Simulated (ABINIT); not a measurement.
**Electronic-structure run, with input and output: PbTe (part 4 of 4)**

PbTe (Pm-3m, 2 atoms in the cell); Kohn-Sham DFT of a periodic cell, PBEsol, JTH PAW PBE v2.0, no spin polarisation (ABINIT 10.8.3); cutoff 462.59 eV, 7×7×7 k-mesh, fermi-dirac of 0.05 eV. The structure derives from a Materials Project entry.

Geometry of the input (Å; fractional positions):
```
4.0023  0.0000  0.0000
0.0000  4.0023  0.0000
0.0000  0.0000  4.0023
Pb 0.0000  0.0000  0.0000
Te 0.5000  0.5000  0.5000
```

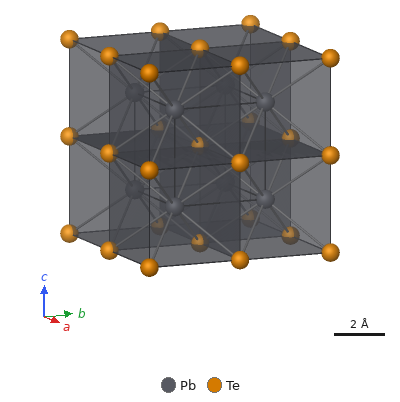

The input geometry (polyhedral view of the cell of the calculation, seen slightly off an axis; polyhedra are completed across the faces of the cell).

## What the program printed, continued
```
--- !ResultsGS
iteration_state: {dtset: 2, }
comment   : Summary of ground state results
lattice_vectors:
- [  7.5632263,   0.0000000,   0.0000000, ]
- [  0.0000000,   7.5632263,   0.0000000, ]
- [  0.0000000,   0.0000000,   7.5632263, ]
lattice_lengths: [   7.56323,    7.56323,    7.56323, ]
lattice_angles: [ 90.000,  90.000,  90.000, ] # degrees, (23, 13, 12)
lattice_volume:   4.3263464E+02
convergence: {deltae:  0.000E+00, res2:  0.000E+00, residm:  9.990E-13, diffor:  0.000E+00, }
etotal    :  -6.95867564E+01
entropy   :   0.00000000E+00
fermie    :  -2.36649594E-02
cartesian_stress_tensor: null
pressure_GPa: null
xred      :
- [  0.0000E+00,   0.0000E+00,   0.0000E+00, Pb]
- [  5.0000E-01,   5.0000E-01,   5.0000E-01, Te]
cartesian_forces: null
force_length_stats: {min: null, max: null, mean: null, }
...

 Integrated electronic density in atomic spheres:
 ------------------------------------------------
 Atom  Sphere_radius  Integrated_density
    1        2.40264         11.29990652
    2        2.31107          3.09651701

================================================================================

 ----iterations are completed or convergence reached----

 Mean square residual over all n,k,spin=   57.034E-14; max=  99.896E-14
 reduced coordinates (array xred) for    2 atoms
       0.000000000000      0.000000000000      0.000000000000
       0.500000000000      0.500000000000      0.500000000000

 cartesian coordinates (angstrom) at end:
    1      0.00000000000000     0.00000000000000     0.00000000000000
    2      2.00114350000000     2.00114350000000     2.00114350000000
 length scales=  7.563226307281  7.563226307281  7.563226307281 bohr
              =  4.002287000000  4.002287000000  4.002287000000 angstroms
 Eigenvalues (   eV  ) for nkpt=  53  k points:
 kpt#   1, nband= 18, wtk=  1.00000, kpt=  0.0000  0.0000  0.0000 (reduced coord)
 -17.66856  -17.66856  -17.58433  -17.58433  -17.58433  -12.81362   -7.43130   -2.19025
  -2.19025   -2.19025    3.36884    3.36884    4.61649    4.61649    4.61649    9.24463
  10.88187   10.88187
 kpt#   2, nband= 18, wtk=  1.00000, kpt=  0.0000  0.0625  0.0000 (reduced coord)
 -17.66806  -17.66579  -17.58478  -17.58478  -17.58401  -12.78242   -7.49572   -2.23087
  -2.15522   -2.15522    3.39816    3.50825    4.42705    4.51233    4.51233    9.49743
  10.52682   10.52682
 kpt#   3, nband= 18, wtk=  1.00000, kpt=  0.0000  0.1250  0.0000 (reduced coord)
 -17.66761  -17.65813  -17.58843  -17.58843  -17.58387  -12.68957   -7.68555   -2.31359
  -2.05133   -2.05133    3.41200    3.48573    4.21612    4.21612    4.47954    9.94945
  10.07504   10.20371
 kpt#   4, nband= 18, wtk=  1.00000, kpt=  0.0000  0.1875  0.0000 (reduced coord)
 -17.66721  -17.64734  -17.59306  -17.59306  -17.58394  -12.53765   -7.98733   -2.36264
  -1.88248   -1.88248    2.71400    3.63051    3.77328    3.77328    5.27363    9.08730
  10.08980   10.08982
 kpt#   5, nband= 18, wtk=  1.00000, kpt=  0.0000  0.2500  0.0000 (reduced coord)
 -17.66651  -17.63404  -17.59814  -17.59814  -17.58353  -12.33207   -8.37344   -2.32316
  -1.65648   -1.65648    1.90865    3.24594    3.24594    3.82963    6.36143    8.29292
  10.16840   10.16841
 kpt#   6, nband= 18, wtk=  1.00000, kpt=  0.0000  0.3125  0.0000 (reduced coord)
 -17.66575  -17.62051  -17.60282  -17.60282  -17.58310  -12.08375   -8.80309   -2.17506
  -1.38808   -1.38808    1.12266    2.69832    2.69832    4.07653    7.58014    7.61929
  10.40679   10.40680
 kpt#   7, nband= 18, wtk=  1.00000, kpt=  0.0000  0.3750  0.0000 (reduced coord)
 -17.66539  -17.60993  -17.60751  -17.60751  -17.58276  -11.81582   -9.22359   -1.92421
  -1.10628   -1.10628    0.40425    2.19534    2.19534    4.35421    6.96847    8.98767
  10.77530   10.77588
 kpt#   8, nband= 18, wtk=  1.00000, kpt=  0.0000  0.4375  0.0000 (reduced coord)
 -17.66492  -17.60997  -17.60997  -17.60200  -17.58247  -11.58035   -9.55988   -1.60742
  -0.86896   -0.86896   -0.19579    1.81745    1.81745    4.61502    6.50698   10.40098
  11.24515   11.25723
 kpt#   9, nband= 18, wtk=  1.00000, kpt=  0.0000  0.5000  0.0000 (reduced coord)
 -17.66568  -17.61163  -17.61163  -17.59950  -17.58256  -11.47772   -9.69766   -1.40312
  -0.77011   -0.77011   -0.49482    1.67047    1.67047    4.73741    6.31733   11.45106
  11.57470   11.65124
 kpt#  10, nband= 18, wtk=  1.00000, kpt=  0.0625  0.5000  0.0000 (reduced coord)
 -17.66296  -17.61278  -17.61076  -17.59845  -17.58325  -11.45472   -9.66784   -1.59098
  -1.42154   -0.75748    0.10513    1.70550    1.74567    4.88448    6.51515   10.73633
  10.83319   11.21436
 kpt#  11, nband= 18, wtk=  1.00000, kpt=  0.1250  0.5000  0.0000 (reduced coord)
 -17.65736  -17.61785  -17.61020  -17.59565  -17.58614  -11.38769   -9.57953   -2.19857
  -2.07205   -0.72103    0.73871    1.80861    1.92446    5.29719    7.05919    9.87169
   9.97897   10.35047
 kpt#  12, nband= 18, wtk=  1.00000, kpt=  0.1875  0.5000  0.0000 (reduced coord)
 -17.65017  -17.62581  -17.60930  -17.59043  -17.58978  -11.28273   -9.43663   -2.94519
  -2.70089   -0.66488    1.28734    1.97366    2.14365    5.86253    7.76436    9.09558
   9.26467    9.65803
 kpt#  13, nband= 18, wtk=  1.00000, kpt=  0.2500  0.5000  0.0000 (reduced coord)
 -17.64286  -17.63422  -17.60812  -17.59347  -17.58281  -11.15069   -9.24734   -3.62383
  -3.36802   -0.59598    1.77175    2.18880    2.37817    6.30206    7.86292    8.43043
   8.96293    9.40003
 kpt#  14, nband= 18, wtk=  1.00000, kpt=  0.3125  0.5000  0.0000 (reduced coord)
 -17.64305  -17.63716  -17.60757  -17.59862  -17.57480  -11.00798   -9.02743   -4.20268
  -3.99919   -0.52392    2.21670    2.43348    2.61796    6.28157    7.31200    7.89073
   8.25954    9.82341
 kpt#  15, nband= 18, wtk=  1.00000, kpt=  0.3750  0.5000  0.0000 (reduced coord)
 -17.65052  -17.63317  -17.60684  -17.60199  -17.56601  -10.87676   -8.80589   -4.65042
  -4.53236   -0.46006    2.62436    2.67374    2.84448    5.92935    6.77996    7.49137
   7.68639   10.79412
 kpt#  16, nband= 18, wtk=  1.00000, kpt=  0.4375  0.5000  0.0000 (reduced coord)
 -17.65574  -17.63111  -17.60668  -17.60549  -17.55999  -10.78275   -8.63091   -4.93613
  -4.90067   -0.41584    2.85839    2.95076    3.01879    5.56189    6.40911    7.24509
   7.30020   11.96172
 kpt#  17, nband= 18, wtk=  1.00000, kpt=  0.5000  0.5000  0.0000 (reduced coord)
 -17.65693  -17.63025  -17.60612  -17.60612  -17.55770  -10.74836   -8.56232   -5.03469
  -5.03469   -0.39999    2.92937    3.08666    3.08666    5.40344    6.27432    7.16183
   7.16183   12.42914
 kpt#  18, nband= 18, wtk=  1.00000, kpt=  0.4545  0.4545  0.0000 (reduced coord)
 -17.65552  -17.63119  -17.60618  -17.60573  -17.56042  -10.78653   -8.63016   -4.99635
  -4.82986   -0.41796    2.85799    2.85811    3.11041    5.55142    6.42579    7.19360
   7.36199   11.88988
 kpt#  19, nband= 18, wtk=  1.00000, kpt=  0.4091  0.4091  0.0000 (reduced coord)
 -17.65001  -17.63314  -17.60437  -17.60429  -17.56670  -10.90922   -8.76069   -4.88214
  -4.28270   -0.48163    2.34780    2.70816    3.18009    5.79421    6.87282    7.28909
   7.90661   10.87107
 kpt#  20, nband= 18, wtk=  1.00000, kpt=  0.3636  0.3636  0.0000 (reduced coord)
 -17.64234  -17.63645  -17.60294  -17.60186  -17.57738  -11.12376   -8.83609   -4.69463
  -3.51292   -0.61174    1.76015    2.60047    3.29085    6.00457    7.36232    7.44884
   8.69013   10.05596
 kpt#  21, nband= 18, wtk=  1.00000, kpt=  0.3182  0.3182  0.0000 (reduced coord)
 -17.64118  -17.63202  -17.60092  -17.59944  -17.59143  -11.40950   -8.80341   -4.43834
  -2.61741   -0.81746    1.18902    2.61729    3.43412    6.14960    7.39093    7.67311
   9.20582    9.62902
 kpt#  22, nband= 18, wtk=  1.00000, kpt=  0.2727  0.2727  0.0000 (reduced coord)
 -17.64627  -17.62152  -17.60676  -17.59849  -17.59660  -11.72441   -8.66900   -4.12039
  -1.70301   -1.08048    0.71861    2.77859    3.59701    5.96263    7.25113    7.96311
   8.04328   10.68944
 kpt#  23, nband= 18, wtk=  1.00000, kpt=  0.2273  0.2273  0.0000 (reduced coord)
 -17.65165  -17.62226  -17.61110  -17.59513  -17.59315  -12.02991   -8.45885   -3.75163
  -1.36496   -1.06784    0.62350    3.06269    3.76082    5.35955    6.95225    7.51138
   8.31967   10.93934
 kpt#  24, nband= 18, wtk=  1.00000, kpt=  0.1818  0.1818  0.0000 (reduced coord)
 -17.65684  -17.63747  -17.60140  -17.59224  -17.59009  -12.30033   -8.20153   -3.34900
  -1.63611   -1.12166    1.29052    3.43121    3.89652    4.70892    5.97647    7.99768
   8.74336   10.82256
 kpt#  25, nband= 18, wtk=  1.00000, kpt=  0.1364  0.1364  0.0000 (reduced coord)
 -17.66148  -17.65031  -17.59403  -17.58916  -17.58748  -12.52058   -7.92848   -2.93944
  -1.86812   -1.47897    2.30548    3.83746    3.94530    4.16919    5.19186    8.61557
   9.23480   10.87145
 kpt#  26, nband= 18, wtk=  1.00000, kpt=  0.0909  0.0909  0.0000 (reduced coord)
 -17.66530  -17.66009  -17.58868  -17.58681  -17.58585  -12.68219   -7.67837   -2.56615
  -2.04398   -1.83902    3.26982    3.78909    3.84190    4.22212    4.74891    9.30223
   9.79227   10.42333
 kpt#  27, nband= 18, wtk=  1.00000, kpt=  0.0455  0.0455  0.0000 (reduced coord)
 -17.66733  -17.66561  -17.58512  -17.58446  -17.58438  -12.78060   -7.49788   -2.29275
  -2.15324   -2.09652    3.42973    3.50025    4.28466    4.50852    4.63160    9.47798
  10.40362   10.40479
 kpt#  28, nband= 18, wtk=  1.00000, kpt=  0.0000  0.0000  0.0000 (reduced coord)
 -17.66856  -17.66856  -17.58433  -17.58433  -17.58433  -12.81362   -7.43130   -2.19025
  -2.19025   -2.19025    3.36884    3.36884    4.61649    4.61649    4.61649    9.24463
  10.88187   10.88187
 kpt#  29, nband= 18, wtk=  1.00000, kpt=  0.0357  0.0357  0.0357 (reduced coord)
 -17.66656  -17.66656  -17.58530  -17.58442  -17.58442  -12.78304   -7.49264   -2.24281
  -2.24281   -2.05992    3.46063    3.46063    4.27139    4.58964    4.58964    9.46835
  10.39326   10.39326
 kpt#  30, nband= 18, wtk=  1.00000, kpt=  0.0714  0.0714  0.0714 (reduced coord)
 -17.66323  -17.66323  -17.58746  -17.58667  -17.58667  -12.69178   -7.65588   -2.38621
  -2.38621   -1.69813    3.47240    3.67697    3.67697    4.53930    4.53930    9.75814
   9.75814    9.82269
 kpt#  31, nband= 18, wtk=  1.00000, kpt=  0.1071  0.1071  0.1071 (reduced coord)
 -17.65687  -17.65687  -17.59141  -17.59004  -17.59004  -12.54157   -7.87507   -2.58696
  -2.58696   -1.18696    2.55487    3.73738    3.73738    4.68259    4.68259    9.32409
   9.32409   10.06014
 kpt#  32, nband= 18, wtk=  1.00000, kpt=  0.1429  0.1429  0.1429 (reduced coord)
 -17.64830  -17.64830  -17.59640  -17.59398  -17.59398  -12.33596   -8.10511   -2.80903
  -2.80903   -0.69995    1.78561    3.41645    3.41645    5.19419    5.19419    9.16012
   9.16012   10.18689
 kpt#  33, nband= 18, wtk=  1.00000, kpt=  0.1786  0.1786  0.1786 (reduced coord)
 -17.63753  -17.63753  -17.60258  -17.59856  -17.59856  -12.08145   -8.31217   -3.02323
  -3.02323   -0.65318    1.58866    2.88321    2.88321    5.89839    5.89839    9.26139
   9.26139    9.91572
 kpt#  34, nband= 18, wtk=  1.00000, kpt=  0.2143  0.2143  0.2143 (reduced coord)
 -17.62557  -17.62557  -17.60951  -17.60378  -17.60378  -11.78913   -8.47206   -3.20875
  -3.20875   -1.18670    2.05907    2.25086    2.25086    6.70415    6.70415    8.90388
   9.59100    9.59100
 kpt#  35, nband= 18, wtk=  1.00000, kpt=  0.2500  0.2500  0.2500 (reduced coord)
 -17.61687  -17.61391  -17.61391  -17.60976  -17.60976  -11.47665   -8.56573   -3.35167
  -3.35167   -1.88113    1.58142    1.58142    2.64169    7.57294    7.57294    7.91447
  10.11086   10.11086
 kpt#  36, nband= 18, wtk=  1.00000, kpt=  0.2857  0.2857  0.2857 (reduced coord)
 -17.62301  -17.61651  -17.61651  -17.60038  -17.60038  -11.16949   -8.57689   -3.44315
  -3.44315   -2.53392    0.91435    0.91435    2.83519    7.48897    8.47903    8.47903
  10.79354   10.79358
 kpt#  37, nband= 18, wtk=  1.00000, kpt=  0.3214  0.3214  0.3214 (reduced coord)
 -17.62950  -17.62250  -17.62250  -17.58863  -17.58863  -10.89775   -8.49601   -3.47850
  -3.47850   -3.07240    0.27547    0.27547    2.36721    7.88292    9.40073    9.40073
  11.61765   11.61786
 kpt#  38, nband= 18, wtk=  1.00000, kpt=  0.3571  0.3571  0.3571 (reduced coord)
 -17.63338  -17.62794  -17.62794  -17.57757  -17.57757  -10.68495   -8.33355   -3.45686
  -3.45686   -3.44947   -0.31653   -0.31653    1.47989    8.84006   10.31872   10.31872
  12.55845   12.59776
 kpt#  39, nband= 18, wtk=  1.00000, kpt=  0.3929  0.3929  0.3929 (reduced coord)
 -17.63635  -17.63254  -17.63254  -17.56832  -17.56832  -10.53660   -8.13140   -3.62194
  -3.38257   -3.38257   -0.84466   -0.84466    0.47082   10.04366   11.21035   11.21035
  13.57029   13.57676
 kpt#  40, nband= 18, wtk=  1.00000, kpt=  0.4286  0.4286  0.4286 (reduced coord)
 -17.63747  -17.63556  -17.63556  -17.56068  -17.56068  -10.44305   -7.94981   -3.56144
  -3.26948   -3.26948   -1.28686   -1.28686   -0.50569   11.30580   12.03435   12.03435
  14.34858   14.51606
 kpt#  41, nband= 18, wtk=  1.00000, kpt=  0.4643  0.4643  0.4643 (reduced coord)
 -17.63864  -17.63864  -17.63859  -17.55708  -17.55708  -10.39200   -7.83333   -3.30307
  -3.15224   -3.15224   -1.60349   -1.60349   -1.32990   12.43002   12.69162   12.69162
  14.92253   15.02840
 kpt#  42, nband= 18, wtk=  1.00000, kpt=  0.5000  0.5000  0.5000 (reduced coord)
 -17.63964  -17.63964  -17.63964  -17.55624  -17.55624  -10.37578   -7.79476   -3.09746
  -3.09746   -3.09746   -1.72504   -1.72504   -1.72504   12.96775   12.96775   12.96775
  15.11449   15.11450
 kpt#  43, nband= 18, wtk=  1.00000, kpt=  0.4545  0.5000  0.4545 (reduced coord)
 -17.63881  -17.63863  -17.63766  -17.55757  -17.55665  -10.39317   -7.83609   -3.29530
  -3.26441   -3.06685   -1.68203   -1.43896   -1.37151   12.39376   12.65078   12.68518
  14.88204   15.00780
 kpt#  44, nband= 18, wtk=  1.00000, kpt=  0.4091  0.5000  0.4091 (reduced coord)
 -17.63831  -17.63678  -17.63402  -17.56424  -17.55881  -10.44600   -7.95925   -3.59129
  -3.54210   -2.97550   -1.55378   -0.80800   -0.61202   11.26585   11.87889   11.90465
  14.31082   14.51854
 kpt#  45, nband= 18, wtk=  1.00000, kpt=  0.3636  0.5000  0.3636 (reduced coord)
 -17.63786  -17.63399  -17.62785  -17.57519  -17.56234  -10.53490   -8.15715   -3.76663
  -3.74002   -2.82491   -1.34265   -0.03818    0.31838   10.05068   10.80582   10.89466
  13.45119   13.76627
 kpt#  46, nband= 18, wtk=  1.00000, kpt=  0.3182  0.5000  0.3182 (reduced coord)
 -17.63622  -17.63101  -17.62050  -17.58883  -17.56750  -10.65754   -8.41021   -3.80303
  -3.77971   -2.61792   -1.05275    0.77561    1.33601    8.90694    9.60173    9.83305
  12.22815   13.59512
 kpt#  47, nband= 18, wtk=  1.00000, kpt=  0.2727  0.5000  0.2727 (reduced coord)
 -17.63426  -17.62707  -17.61281  -17.60432  -17.57383  -10.80631   -8.68926   -3.71793
  -3.63844   -2.35939   -0.69049    1.52898    2.36276    7.95899    8.46696    8.76824
  11.02952   13.01515
 kpt#  48, nband= 18, wtk=  1.00000, kpt=  0.2273  0.5000  0.2273 (reduced coord)
 -17.63041  -17.62305  -17.61975  -17.60446  -17.57990  -10.96844   -8.96486   -3.48800
  -3.36465   -2.05755   -0.26560    2.03957    3.23034    7.39676    7.61668    7.74786
   9.88900   12.70226
 kpt#  49, nband= 18, wtk=  1.00000, kpt=  0.1818  0.5000  0.1818 (reduced coord)
 -17.63424  -17.62539  -17.61919  -17.59726  -17.58612  -11.12842   -9.21365   -3.12459
  -2.98314   -1.72606    0.20652    2.08094    3.56298    6.80866    7.44913    7.44972
   8.82877   12.39638
 kpt#  50, nband= 18, wtk=  1.00000, kpt=  0.1364  0.5000  0.1364 (reduced coord)
 -17.64678  -17.62007  -17.61576  -17.59214  -17.58990  -11.27081   -9.41955   -2.64235
  -2.52270   -1.38769    0.69993    1.64513    3.18801    5.98738    7.87729    8.12379
   8.15338   12.09247
 kpt#  51, nband= 18, wtk=  1.00000, kpt=  0.0909  0.5000  0.0909 (reduced coord)
 -17.65681  -17.61536  -17.61310  -17.59588  -17.58634  -11.38241   -9.57236   -2.05732
  -2.02838   -1.07928    0.94818    1.16812    2.51944    5.32914    7.08169    9.19920
   9.32681   11.89115
 kpt#  52, nband= 18, wtk=  1.00000, kpt=  0.0455  0.5000  0.0455 (reduced coord)
 -17.66261  -17.61211  -17.61153  -17.59836  -17.58331  -11.45339   -9.66610   -1.59374
  -1.38859   -0.85417    0.16717    1.52920    1.92212    4.89244    6.52428   10.47236
  10.60896   11.70720
 kpt#  53, nband= 18, wtk=  1.00000, kpt=  0.0000  0.5000  0.0000 (reduced coord)
 -17.66568  -17.61163  -17.61163  -17.59950  -17.58256  -11.47772   -9.69766   -1.40312
  -0.77011   -0.77011   -0.49482    1.67047    1.67047    4.73741    6.31733   11.45106
  11.57470   11.65124

== END DATASET(S) ==============================================================
================================================================================

 -outvars: echo values of variables after computation  --------
            acell      7.5632263073E+00  7.5632263073E+00  7.5632263073E+00 Bohr
           etotal1    -6.9586756374E+01
            fcart1    -0.0000000000E+00 -0.0000000000E+00 -0.0000000000E+00
                      -0.0000000000E+00 -0.0000000000E+00 -0.0000000000E+00
           strten1     1.2424847414E-04  1.2424847414E-04  1.2424847414E-04
                       0.0000000000E+00  0.0000000000E+00  0.0000000000E+00
           xangst      0.0000000000E+00  0.0000000000E+00  0.0000000000E+00
                       2.0011435000E+00  2.0011435000E+00  2.0011435000E+00
             xred      0.0000000000E+00  0.0000000000E+00  0.0000000000E+00
                       5.0000000000E-01  5.0000000000E-01  5.0000000000E-01
 Calculation completed.
```

The PBEsol band structure behind this (2 atoms in its input) took 54 s of wall time on one thread of Arm Neoverse V1. The command was `abinit run.abi > log 2>&1`. The host was shared, so the time is rough.
